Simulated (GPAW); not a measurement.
# GdAlO3 (Pm-3m) in GPAW: settings compared, part 2 of 2

GPAW 26.7.0.

## 4. Band structure, PBE+U, collinear spin, ferromagnetic start

run.py

```python
from ase.dft.bandgap import bandgap
from ase.io import read, write
from ase.units import GPa
from gpaw import GPAW, PW

atoms = read('GdAlO3.cif')
atoms.set_initial_magnetic_moments([7.0, 0.0, 0.0, 0.0, 0.0])

calc = GPAW(mode=PW(800),
            xc='PBE',
            kpts={'size': (5, 5, 5), 'gamma': True},
            occupations={'name': 'fermi-dirac', 'width': 0.05},
            setups={'Gd': ':f,7.0'},
            nbands=38,
            convergence={'density': 1e-05, 'energy': 1e-05},
            maxiter=150,
            txt='gpaw.txt')
atoms.calc = calc
energy = atoms.get_potential_energy()
forces = atoms.get_forces()
stress = atoms.get_stress()
calc.write('gs.gpw')
write('result.traj', atoms)
print(f'Energy: {energy:.6f} eV')
print('Forces (eV/A):')
print(forces.round(4))
print('Stress (GPa):', (stress / GPa).round(3))
print('Moments:', calc.get_magnetic_moments().round(3))
print('Fermi level:', round(calc.get_fermi_level(), 4), 'eV')
print(f'Gap: {bandgap(calc)[0]:.4f} eV, direct: {bandgap(calc, direct=True)[0]:.4f} eV')

path = atoms.cell.bandpath('GXMGRX,MR', npoints=80, eps=1e-4)
bs_calc = calc.fixed_density(kpts=path, symmetry='off', nbands=54,
                             convergence={'bands': 'CBM+6.0', 'eigenstates': 1e-6}, txt='bands.txt')
bs = bs_calc.band_structure()
bs.write('bs.json')
print(f'Gap on the path: {bandgap(bs_calc)[0]:.4f} eV')
```

GdAlO3.cif

```cif
data_GdAlO3
_cell_length_a 3.73532800
_cell_length_b 3.73532800
_cell_length_c 3.73532800
_cell_angle_alpha 90.00000000
_cell_angle_beta 90.00000000
_cell_angle_gamma 90.00000000
_space_group_name_H-M_alt 'Pm-3m'
_space_group_name_Hall '-P 4 2 3'
_space_group_IT_number 221
loop_
_space_group_symop_operation_xyz
'x,y,z'
'-x,-y,-z'
'-y,x,z'
'y,-x,-z'
'-x,-y,z'
'x,y,-z'
'y,-x,z'
'-y,x,-z'
'x,-y,-z'
'-x,y,z'
'-y,-x,-z'
'y,x,z'
'-x,y,-z'
'x,-y,z'
'y,x,-z'
'-y,-x,z'
'z,x,y'
'-z,-x,-y'
'z,-y,x'
'-z,y,-x'
'z,-x,-y'
'-z,x,y'
'z,y,-x'
'-z,-y,x'
'-z,x,-y'
'z,-x,y'
'-z,-y,-x'
'z,y,x'
'-z,-x,y'
'z,x,-y'
'-z,y,x'
'z,-y,-x'
'y,z,x'
'-y,-z,-x'
'x,z,-y'
'-x,-z,y'
'-y,z,-x'
'y,-z,x'
'-x,z,y'
'x,-z,-y'
'-y,-z,x'
'y,z,-x'
'-x,-z,-y'
'x,z,y'
'y,-z,-x'
'-y,z,x'
'x,-z,y'
'-x,z,-y'
loop_
_atom_site_label
_atom_site_type_symbol
_atom_site_symmetry_multiplicity
_atom_site_Wyckoff_symbol
_atom_site_fract_x
_atom_site_fract_y
_atom_site_fract_z
_atom_site_occupancy
Gd1 Gd 1 a 0.0000000000 0.0000000000 0.0000000000 1
Al1 Al 1 b 0.5000000000 0.5000000000 0.5000000000 1
O1 O 3 c 0.5000000000 0.5000000000 0.0000000000 1
```

The run is started by

```console
$ OMP_NUM_THREADS=1 python run.py
```

Wall time 3.7 min (1 thread of Arm Neoverse V1, shared host); peak memory 0.73 GiB.

Results (log left out):

```yaml
Free_energy: -48.8028 eV
Pressure: 2.2 GPa
Band_gap_on_the_k_mesh: 2.81 eV, indirect (least direct gap 3.25 eV)
Band_gap_along_the_path: 2.66 eV, indirect (least direct gap 3.25 eV)
Net_moment: 7.00 μB per cell
Site_moments: Gd +6.93; Al +0.00; O -0.01 μB
```

Levels at the corners of the path, in eV from the valence-band top:
Spin up:
| point | band 21 | band 22 | band 23 | band 24 | band 25 | band 26 |
| --- | --- | --- | --- | --- | --- | --- |
| Γ | -0.58 | -0.58 | -0.58 | 2.66 | 2.66 | 4.62 |
| X | -2.06 | -1.38 | -1.38 | 5.06 | 5.12 | 5.37 |
| M | -2.11 | -1.80 | -0.30 | 5.46 | 5.55 | 7.31 |
| Γ | -0.58 | -0.58 | -0.58 | 2.66 | 2.66 | 4.62 |
| R | 0.00 | 0.00 | 0.00 | 4.59 | 4.59 | 4.59 |
| X | -2.06 | -1.38 | -1.38 | 5.06 | 5.12 | 5.37 |
| M | -2.11 | -1.80 | -0.30 | 5.46 | 5.55 | 7.31 |
| R | 0.00 | 0.00 | 0.00 | 4.59 | 4.59 | 4.59 |
Spin down:
| point | band 12 | band 13 | band 14 | band 15 | band 16 | band 17 | band 18 | band 19 | band 20 | band 21 |
| --- | --- | --- | --- | --- | --- | --- | --- | --- | --- | --- |
| Γ | -1.61 | -1.61 | -0.58 | -0.58 | -0.58 | 3.35 | 3.35 | 5.36 | 5.48 | 5.48 |
| X | -2.95 | -2.18 | -2.18 | -1.36 | -1.36 | 5.15 | 5.25 | 5.33 | 5.39 | 5.39 |
| M | -3.07 | -2.09 | -2.09 | -1.81 | -0.30 | 5.19 | 5.19 | 5.36 | 5.36 | 5.40 |
| Γ | -1.61 | -1.61 | -0.58 | -0.58 | -0.58 | 3.35 | 3.35 | 5.36 | 5.48 | 5.48 |
| R | -1.78 | -1.78 | -0.16 | -0.16 | -0.16 | 5.28 | 5.28 | 5.28 | 5.36 | 5.36 |
| X | -2.95 | -2.18 | -2.18 | -1.36 | -1.36 | 5.15 | 5.25 | 5.33 | 5.39 | 5.39 |
| M | -3.07 | -2.09 | -2.09 | -1.81 | -0.30 | 5.19 | 5.19 | 5.36 | 5.36 | 5.40 |
| R | -1.78 | -1.78 | -0.16 | -0.16 | -0.16 | 5.28 | 5.28 | 5.28 | 5.36 | 5.36 |

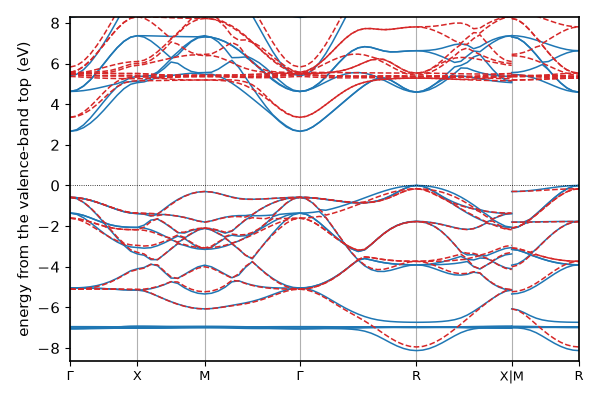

Bands along the path; spin up solid blue, spin down dashed red. Deeper bands lie below the picture.

Caveat: one-centre terms of the f shell are cut off; spin-orbit coupling is left out, which moves the levels of the heavy elements; the mesh misses the band edges, which the band path finds closer together; a cell with one magnetic atom can't hold antiferromagnetic order, which such compounds often take. The state reached can hang on the start; a lower one may exist.

## 5. Band structure, optPBE-vdW, collinear spin, ferromagnetic start, spin-orbit coupling

run.py

```python
import numpy as np
from ase.dft.bandgap import bandgap
from ase.io import read, write
from gpaw import GPAW, PW
from gpaw.spinorbit import soc_eigenstates

atoms = read('GdAlO3.cif')
atoms.set_initial_magnetic_moments([7.0, 0.0, 0.0, 0.0, 0.0])

calc = GPAW(mode=PW(800),
            xc={'name': 'optPBE-vdW', 'backend': 'libvdwxc'},
            kpts={'size': (5, 5, 5), 'gamma': True},
            occupations={'name': 'fermi-dirac', 'width': 0.05},
            nbands=38,
            convergence={'density': 1e-05, 'energy': 1e-05},
            maxiter=150,
            txt='gpaw.txt')
atoms.calc = calc
energy = atoms.get_potential_energy()
forces = atoms.get_forces()
calc.write('gs.gpw')
write('result.traj', atoms)
print(f'Energy: {energy:.6f} eV')
print('Forces (eV/A):')
print(forces.round(4))
print('Moments:', calc.get_magnetic_moments().round(3))
print('Fermi level:', round(calc.get_fermi_level(), 4), 'eV')
print(f'Gap: {bandgap(calc)[0]:.4f} eV, direct: {bandgap(calc, direct=True)[0]:.4f} eV')

path = atoms.cell.bandpath('GXMGRX,MR', npoints=60, eps=1e-4)
bs_calc = calc.fixed_density(kpts=path, symmetry='off', nbands=54,
                             convergence={'bands': 'CBM+6.0', 'eigenstates': 1e-6}, txt='bands.txt')
bs = bs_calc.band_structure()
bs.write('bs.json')
print(f'Gap on the path: {bandgap(bs_calc)[0]:.4f} eV')

soc = soc_eigenstates(bs_calc, theta=0, phi=0)
np.savetxt('soc_bands.dat', soc.eigenvalues(), fmt='%.4f')
mesh = soc_eigenstates('gs.gpw', theta=0, phi=0)
np.savetxt('soc_mesh.dat', mesh.eigenvalues(), fmt='%.4f')
print('Fermi level with spin-orbit coupling:', round(mesh.fermi_level, 4), 'eV')
```

GdAlO3.cif is that of step 4.

The run is started by

```console
$ OMP_NUM_THREADS=1 python run.py
```

Wall time 3.3 min (1 thread of Arm Neoverse V1, shared host); peak memory 0.71 GiB.

It converged, with:

```yaml
Free_energy: -91.9642 eV
Band_gap_on_the_k_mesh: 1.62 eV, indirect (least direct gap 1.68 eV)
Band_gap_along_the_path: 1.47 eV, indirect (least direct gap 1.55 eV)
Net_moment: 7.00 μB per cell
Site_moments: Gd +6.83; Al -0.00; O +0.01 μB
```

Levels at the corners of the path, in eV from the valence-band top:
| point | band 35 | band 36 | band 37 | band 38 | band 39 | band 40 | band 41 | band 42 | band 43 | band 44 |
| --- | --- | --- | --- | --- | --- | --- | --- | --- | --- | --- |
| Γ | -0.73 | -0.59 | -0.58 | -0.57 | -0.57 | 1.69 | 1.73 | 1.95 | 1.95 | 2.20 |
| X | -1.84 | -1.44 | -1.44 | -1.37 | -1.37 | 1.49 | 1.64 | 1.77 | 1.90 | 2.07 |
| M | -1.93 | -1.86 | -1.84 | -0.37 | -0.31 | 1.47 | 1.65 | 1.74 | 1.88 | 1.99 |
| Γ | -0.73 | -0.59 | -0.58 | -0.57 | -0.57 | 1.69 | 1.73 | 1.95 | 1.95 | 2.20 |
| R | -0.32 | -0.31 | -0.02 | -0.01 | 0.00 | 1.55 | 1.77 | 1.78 | 1.83 | 2.15 |
| X | -1.84 | -1.44 | -1.44 | -1.37 | -1.37 | 1.49 | 1.64 | 1.77 | 1.90 | 2.07 |
| M | -1.93 | -1.86 | -1.84 | -0.37 | -0.31 | 1.47 | 1.65 | 1.74 | 1.88 | 1.99 |
| R | -0.32 | -0.31 | -0.02 | -0.01 | 0.00 | 1.55 | 1.77 | 1.78 | 1.83 | 2.15 |

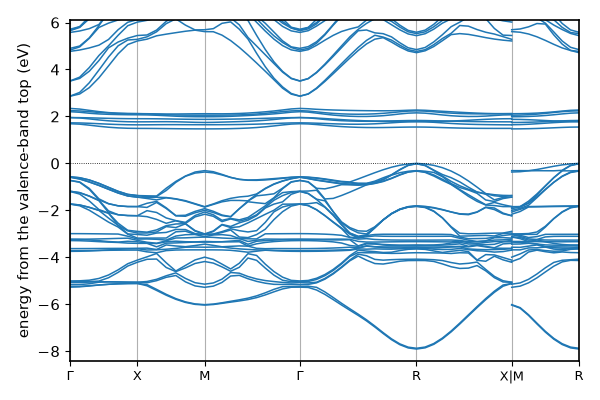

Bands along the path. Deeper bands lie below the picture.

Caveat: one-centre terms of the f shell are cut off; spin-orbit coupling was added after a scalar SCF, so levels and gaps hold it while energy, forces, pressure and moments don't; this program's spin-orbit splittings come out too wide for heavy elements; the PAW data sets were made with another functional, which shifts forces and pressure a little; the mesh misses the band edges, which the band path finds closer together; a cell with one magnetic atom can't hold antiferromagnetic order, which such compounds often take; without U or exact exchange the place of the open f shell is unreliable, which can spoil levels, moments and volumes. The state reached can hang on the start; a lower one may exist.

## 6. Summary

| task | level | spin | U | band path | band points | spin axis theta (degrees) | spin axis phi (degrees) | soc after scf | gap on the mesh (eV) | moment (μB) | V0 (Å³/atom) | B0 (GPa) |
| --- | --- | --- | --- | --- | --- | --- | --- | --- | --- | --- | --- | --- |
| equation of state | vdW-DF2 | collinear, ferromagnetic start | - | - | - | - | - | - | - | - | 10.93 | 186 |
| equation of state | PBE | collinear, ferromagnetic start | - | - | - | - | - | - | - | - | 10.52 | 199 |
| band structure | PBE+U | collinear, ferromagnetic start | Gd f U = 7 eV | GXMGRX,MR | 80 | - | - | - | 2.81 | 7.00 | - | - |
| band structure | optPBE-vdW | collinear, ferromagnetic start, SOC | - | GXMGRX,MR | 60 | 0 | 0 | second variation | 1.62 | 7.00 | - | - |

Alike in all rows: potentials or basis GPAW PAW data sets (gpaw-data 1.2.1), pw; cell as given; k mesh 5 × 5 × 5; cutoff (eV) 800; smearing fermi-dirac 0.05 eV.

Caveats: one-centre terms of the f shell are cut off; spin-orbit coupling is left out, which moves the levels of the heavy elements (some runs); without U or exact exchange the place of the open f shell is unreliable, which can spoil levels, moments and volumes (some runs); the PAW data sets were made with another functional, which shifts forces and pressure a little (some runs); the mesh misses the band edges, which the band path finds closer together (some runs); a cell with one magnetic atom can't hold antiferromagnetic order, which such compounds often take (some runs); spin-orbit coupling was added after a scalar SCF, so levels and gaps hold it while energy, forces, pressure and moments don't (some runs).

Total energies depend on the potentials used, so only differences within one code and one set of settings carry meaning.
